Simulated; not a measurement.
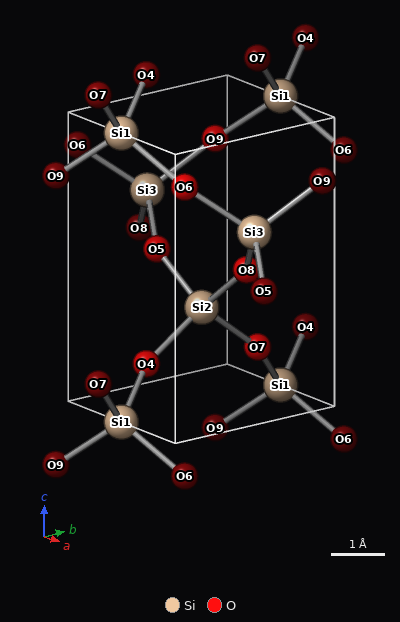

Figure 1. The input geometry of the first run (ball-and-stick view of the cell of the calculation, seen slightly off an axis; neighbours outside the cell are drawn fainter; atoms are numbered from 1 in the order of the input). An atom can appear more than once, as a periodic image.

**What a change does: single-point calculation on SiO$_{2}$**

System: SiO$_{2}$ (9 atoms in the cell).
Method of the first run: DFT PBEsol, scalar-relativistic, plane waves, PAW, no spin polarisation.

The structure derives from an entry of the Crystallography Open Database. Text and figures count atoms from 1; the logs count them from 0 in places.

**Input file, the first run**
```yaml
crystal:
  lattice:
    - [5.0797170108, 0.0, 0.0]
    - [-2.5398585054, 4.3991639754, 0.0]
    - [0.0, 0.0, 5.5590141059]
  atoms:
    - { symbol: Si, position: [0.4977732575, 0.0, 0.0] }
    - { symbol: Si, position: [0.5022267425, 0.5022267425, 0.3333333333] }
    - { symbol: Si, position: [0.0, 0.4977732575, 0.6666666667] }
    - { symbol: O, position: [0.4154623971, 0.2124998209, 0.1627689287] }
    - { symbol: O, position: [0.2124998209, 0.4154623971, 0.503897738] }
    - { symbol: O, position: [0.7875001791, 0.2029625761, 0.8294355953] }
    - { symbol: O, position: [0.5845376029, 0.7970374239, 0.1705644047] }
    - { symbol: O, position: [0.7970374239, 0.5845376029, 0.496102262] }
    - { symbol: O, position: [0.2029625761, 0.7875001791, 0.8372310713] }
basis:
  ecutwfc: 420
kpoints:
  mp_grid: { grid: [6, 6, 4] }
hamiltonian:
  xc: pbesol
scf:
  occupations: { method: gaussian, width: 0.05 }
output:
  forces: true
  stress: true
  eigenvalues: true
  write_density: true
  write_potential: true
  elf: true
  volumetric_format: npy
```

Launched with:
```bash
dft run input.yaml --threads 2 --pin off --max-ram 5120MiB --backend cpu --events-out ev --progress --plain --runs-dir out
```

Hardware: 2 threads of Arm Neoverse V1, 24 GiB of memory available, shared host.

**Output, shortened to warnings, some set-up lines, iterations and results (the first run)**
```
Basis set: ecut = 420 eV, 2461 PW (Γ), exchange–correlation on 72×72×80 points (8 copies of the dense FFT grid, shifted against one another)
Symmetry: 6 space group operations
k-points: 24 of 144 (time reversal used)
Initial density: superposition of atomic densities (neutral atoms: chi_scale 0, normalization atom), corrected by the library's trained network
[...]
SCF iter   1: F=—  HF=-5239.814149 eV  |F-HF|=—  |Δ(HF+E_count)|=         —  Δρ=1.20e-2  dr2=1.35e-1  ethr=1.77e-3  ⟨swp⟩=6.8  Hψ=4395  notcnv=0  defer=10
SCF iter   2: F=—  HF=-5239.775857 eV  |F-HF|=—  |Δ(HF+E_count)|=   3.83e-2  Δρ=1.66e-3  dr2=1.13e-3  ethr=2.81e-4  ⟨swp⟩=2.5  Hψ=1576  notcnv=0  defer=50
SCF iter   3: F=—  HF=-5239.776111 eV  |F-HF|=—  |Δ(HF+E_count)|=   2.54e-4  Δρ=7.08e-4  dr2=3.37e-4  ethr=2.34e-6  ⟨swp⟩=2.0  Hψ=1150  notcnv=0  defer=50
SCF iter   4: F=—  HF=-5239.776280 eV  |F-HF|=—  |Δ(HF+E_count)|=   1.69e-4  Δρ=9.96e-5  dr2=1.33e-5  ethr=7.03e-7  ⟨swp⟩=2.2  Hψ=1241  notcnv=0  defer=50
SCF iter   5: F=—  HF=-5239.776288 eV  |F-HF|=—  |Δ(HF+E_count)|=   8.71e-6  Δρ=1.60e-5  dr2=5.51e-7  ethr=2.76e-8  ⟨swp⟩=2.4  Hψ=1197  notcnv=0  defer=50
SCF iter   6: F=-5239.776290 eV  HF=-5239.776290 eV  |F-HF|=2.04e-8  |Δ(HF+E_count)|=   1.48e-6  Δρ=3.65e-6  dr2=1.26e-8  ethr=2.08e-10  ⟨swp⟩=16.3  Hψ=6367  notcnv=0
SCF 1 converged in 6 iterations: F = -5239.776290 eV  dr2 = 1.26e-8
SCF converged after 6 iterations
Free energy (F): -5239.776290 eV
Harris-Foulkes:  -5239.776290 eV  (|F-HF|=2.04e-8)
Internal energy: -5239.776290 eV  (E = F + TS)
E sigma→0 (E₀):  -5239.776290 eV
Fermi energy:    4.453456 eV
--- Per-component energies (eV) ---
  E_band       = -249.587062
  E_kinetic    = 1202.892802
  E_local      = -3173.815599  (includes V_loc(G=0)·N_el)
  E_nonlocal   = 362.885913
  E_hartree    = 1146.822568
  E_xc         = -603.998037
  E_vxc        = -705.142145  (∫ρ·V_xc dr)
  E_paw        = -2418.136964  (= ΣΔE_a)
  E_vpaw       = -230.066931  (= ΣTr[D̂ρ^β])
  E_aug_tail   = 0.015595  (compensation charges beyond the density's cutoff)
  E_ewald      = -1756.748976
  E_core_change = 0.306409  (= ΣΔE_core)
  E_smearing   = -0.000000  (= −TS)
  E_closure    = -0.000000  (closes the sum)
  Σ components = -5239.776290   (vs F -5239.776290, Δ=0.00e0)
--- Forces (eV/Å), atoms counted from 1 ---
  atom   1  Si    -0.00423818     0.00000000    -0.00000000
  atom   2  Si     0.00211909     0.00367037    -0.00000000
  atom   3  Si     0.00211909    -0.00367037     0.00000000
  atom   4  O      0.00015420     0.00662035    -0.00460792
  atom   5  O      0.00565629     0.00344372     0.00460792
  atom   6  O     -0.00581049    -0.00317664    -0.00460792
  atom   7  O     -0.00581049     0.00317664     0.00460792
  atom   8  O      0.00565629    -0.00344372    -0.00460792
  atom   9  O      0.00015420    -0.00662035     0.00460792
  max |Σ_I F_I| component: 2.86e-17 eV/Å
--- Stress (GPa, compression-positive) ---
       -0.070919       0.000000       0.000000
        0.000000      -0.070919      -0.000000
        0.000000      -0.000000      -0.073628
  P = ⅓ Tr σ = -0.0718 GPa (-0.718 kbar)
```

For the second run the input was changed thus:
```diff
+  max_iter: 100
-  write_density: true
-  write_potential: true
-  elf: true
-  volumetric_format: npy
+magnetization:
+  spin_polarized: true
+  initial_magnetization: 7
```

How does the second run compare with the first run?

The energy is the same within 0.01 meV per atom. With spin allowed, the absolute moment of the cell comes to 0.00 μB. The SCF takes 15 iterations against 6. On the same kind of shared host the second run took about 3.2 times as long. The two runs start from different initial densities, which also moves the count.

**Output, shortened to warnings, some set-up lines, iterations and results (the second run)**
```
WARN: the starting moments were not kept: the SCF closed with an absolute magnetisation of 7.3e-6 μB, where they sum to 7 μB in size (9 sites). That is at most 0.1 of that sum. Measured as dr2_m measures the in/out step, that magnetisation stands 4.9e-12 eV from none, at or under the dr2_threshold of 1.0e-7 eV: it is no larger than a step whose dr2_m would equal this threshold. The system may …
Basis set: ecut = 420 eV, 2461 PW (Γ), exchange–correlation on 72×72×80 points (8 copies of the dense FFT grid, shifted against one another)
Symmetry: 6 space group operations
k-points: 24 of 144 (time reversal used)
Initial density: superposition of atomic densities (chi_scale 0.1, normalization cell, long waves kept (reshape's long-wave potential 0.02 eV rms))
[...]
SCF iter   1: F=—  HF=-5210.118934 eV  |F-HF|=—  |Δ(HF+E_count)|=         —  Δρ=4.69e-2 (↑3.36e-2 ↓4.69e-2)  dr2=4.10e0  dr2_m=5.11e-1  M=7.000 μB ∫|m|=7.000 μB  β_m=1.00  …
SCF iter   2: F=—  HF=-5240.655376 eV  |F-HF|=—  |Δ(HF+E_count)|=         —  Δρ=9.38e-2 (↑4.22e-2 ↓9.38e-2)  dr2=1.01e1  dr2_m=3.69e0  M=0.000 μB ∫|m|=0.517 μB  β_m=0.30  …
SCF iter   3: F=—  HF=-5239.225587 eV  |F-HF|=—  |Δ(HF+E_count)|=    1.43e0  Δρ=5.37e-2 (↑3.85e-2 ↓5.37e-2)  dr2=2.33e0  dr2_m=1.92e0  M=0.000 μB ∫|m|=0.380 μB  β_m=0.30  …
SCF iter   4: F=—  HF=-5239.231994 eV  |F-HF|=—  |Δ(HF+E_count)|=   6.41e-3  Δρ=3.63e-2 (↑3.63e-2 ↓2.78e-2)  dr2=3.75e-1  dr2_m=9.98e-1  M=0.000 μB ∫|m|=0.285 μB  β_m=0.30  …
SCF iter   5: F=—  HF=-5239.492447 eV  |F-HF|=—  |Δ(HF+E_count)|=   2.60e-1  Δρ=2.18e-2 (↑2.04e-2 ↓2.18e-2)  dr2=1.11e-2  dr2_m=5.05e-1  M=0.000 μB ∫|m|=0.218 μB  β_m=0.30  …
[... 6 lines ...]
SCF iter  12: F=—  HF=-5239.776290 eV  |F-HF|=—  |Δ(HF+E_count)|=   8.20e-6  Δρ=1.21e-5 (↑1.21e-5 ↓5.44e-6)  dr2=1.63e-7  dr2_m=4.06e-8  M=0.000 μB ∫|m|=0.000 μB  β_m=0.91  …
SCF iter  13: F=—  HF=-5239.776290 eV  |F-HF|=—  |Δ(HF+E_count)|=   4.83e-8  Δρ=6.17e-6 (↑3.93e-6 ↓6.17e-6)  dr2=7.71e-8  dr2_m=4.77e-9  M=0.000 μB ∫|m|=0.000 μB  β_m=0.79  …
SCF iter  14: F=—  HF=-5239.776290 eV  |F-HF|=—  |Δ(HF+E_count)|=   9.91e-9  Δρ=2.59e-6 (↑1.69e-6 ↓2.59e-6)  dr2=1.38e-8  dr2_m=8.45e-10  M=0.000 μB ∫|m|=0.000 μB  β_m=0.90  …
SCF iter  15: F=-5239.776290 eV  HF=-5239.776290 eV  |F-HF|=4.00e-10  |Δ(HF+E_count)|=   1.70e-9  Δρ=5.40e-7 (↑3.74e-7 ↓5.40e-7)  dr2=6.62e-10  dr2_m=3.45e-11  M=0.000 μB …
SCF 1 converged in 15 iterations: F = -5239.776290 eV  dr2 = 6.62e-10
WARN: the starting moments were not kept: the SCF closed with an absolute magnetisation of 7.3e-6 μB, where they sum to 7 μB in size (9 sites). That is at most 0.1 of that sum. Measured as dr2_m measures the in/out step, that magnetisation stands 4.9e-12 eV from none, at or under the dr2_threshold …
SCF converged after 15 iterations
Magnetization: 0.0000 μB (24.0000 up, 24.0000 down)
Absolute magnetization: 0.0000 μB (∫|ρ↑−ρ↓|, with the PAW one-centre terms)
Spin contamination: 0.0000 ħ² per cell (⟨S²⟩ above its minimum at these occupations)
Per-site moments (μB) at R_I (Å): [(-1.5559039577784633e-7, 0.6664225546170053), (-1.5559039583798773e-7, 0.6664225546170052), (-1.5559039581889097e-7, 0.6664225546170052), (5.467286593428953e-7, 0.6664225546170053), (5.467286592855455e-7, 0.6664225546170052), (5.467286594236552e-7, …
Free energy (F): -5239.776290 eV
Harris-Foulkes:  -5239.776290 eV  (|F-HF|=4.00e-10)
Internal energy: -5239.776290 eV  (E = F + TS)
E sigma→0 (E₀):  -5239.776290 eV
Fermi energy:    4.453393 eV
--- Per-component energies (eV) ---
  E_band       = -249.588051
  E_kinetic    = 1202.892316
[...]
```

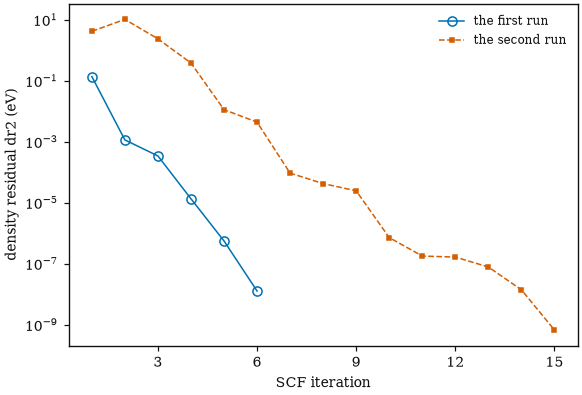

Figure 2. Convergence of the two runs: density residual dr2 against the SCF iteration. The first run takes 6 iterations in all, and the second run takes 15.

**The two runs side by side**

| quantity | the first run | the second run |
| --- | --- | --- |
| outcome | converged | converged |
| free energy per atom (eV) | −582.1974 | −582.1974 |
| gap on the mesh (eV) | 5.55 | 5.55 |
| pressure (GPa) | −0.07 | −0.07 |
| largest force (eV/Å) | 0.008 | 0.008 |
| SCF iterations | 6 | 15 |
| irreducible k-points | 24 | 24 |
| plane waves at Γ | 2461 | 2461 |
| net moment of the cell (μB) | – | 0.00 |
| absolute moment of the cell (μB) | – | 0.00 |
| wall time (shared host) | 6.6 s | 21 s |

For the second run: The input was spoiled on purpose: a spin that needn't suit the system (`magnetization`). It hardly changed the energy here: the run converged to that of the sound run within 1 meV per atom. Warnings: starting moments were lost or changed.
